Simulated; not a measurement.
System: MgSe.

```
Mg Se
1.0
     4.25562    0.00000    0.00000
     0.00000    7.37094    0.00000
     0.00000    0.00000    6.86482
Mg Se
4 4
Direct
  0.47869 0.16667 0.49810
  0.97869 0.66667 0.49810
  0.97869 0.33333 0.99810
  0.47869 0.83333 0.99810
  0.50656 0.16667 0.87690
  0.00656 0.66667 0.87690
  0.00656 0.33333 0.37690
  0.50656 0.83333 0.37690
```

Space group Cc; a cell that goes back to a database of computed crystals (as listed there, or changed since), not necessarily the ambient phase; not relaxed (largest force 0.6 eV/Å).

Level of theory: DFT PBE, scalar-relativistic, plane waves, PAW.

**What can the converged valence pseudo-density and electron localisation function tell about the bonding?**

Mg–Se (2.60 Å): ρ is about 0.33 e/Å³ halfway; the ELF peaks at about 0.85 in the valence shell of Se, 1.2 Å from its nucleus, and falls to about 0.05 next to Mg: an ionic contact with no shared pair.

**Does the calculation make it a metal, or give it a gap?**

It is gapped, with a Kohn–Sham gap of 2.5 eV at the computed k-points (the band edges may lie off the mesh, which would make the gap smaller).

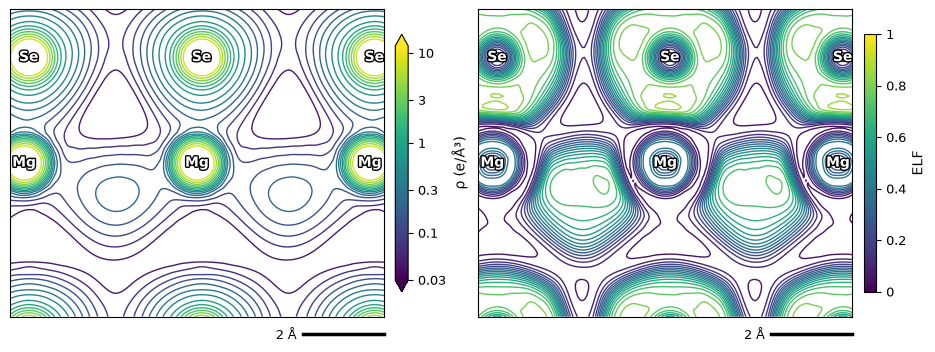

Computed valence pseudo-density and electron localisation function on the (010) plane of the conventional cell, in this order. 

Core electrons are frozen (PAW), and the valence fields are smoothed inside the atomic spheres.

Cost: the PBE single point behind this (4 atoms in its input) took 25 s of wall time on one thread of Arm Neoverse V1, with a peak memory of 0.42 GiB. Command: `dft run input.yaml --threads 1 --pin off --max-ram 2048MiB --backend cpu --events-out ev --progress --plain --runs-dir out`. The host was shared with other jobs. The program was a development build.
